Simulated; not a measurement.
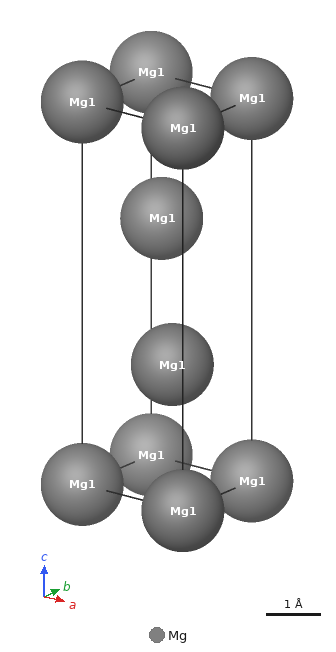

The starting point is a symmetric starting cell of Mg (made from another compound by putting Mg in place of Cd). Style: spheres-only. Shown: the conventional cell (3 times the calculation's cell), slightly off an axis. Lengths and directions refer to the drawn axes.

Theory: DFT PBE, scalar-relativistic, plane waves, PAW. Set-up: plane-wave cutoff 420 eV; k-point mesh 18 × 18 × 18; occupations gaussian; smearing width 0.1 eV; no spin polarisation.

Now this is done to it. All lengths are scaled by +1.1 % (volume +3.5 %), the atoms keeping their fractional coordinates. No relaxation follows. The starting cell wasn't computed here and needn't be at equilibrium, so the pressure needn't be due to the change alone.

Q: Predict the response.

A: The pressure is 2.4 GPa (not all of it need come from the change, since the unchanged cell can be under pressure at this level too). The principal stresses (compression positive) are 5.2 GPa along c and 1.1 GPa across it. All forces vanish by symmetry. Near-neighbour distances before and after: Mg–Mg 3.176 → 3.212 Å, Mg–Mg 3.035 → 3.070 Å. The space group stays R-3m (No. 166).

The PBE single point behind this took 14 s of wall time on one thread (processor not recorded). Command: `dft run input.yaml --threads 1 --pin off --max-ram 1331MiB --backend cpu --events-out ev --progress --plain --runs-dir out`. The program was a development build.
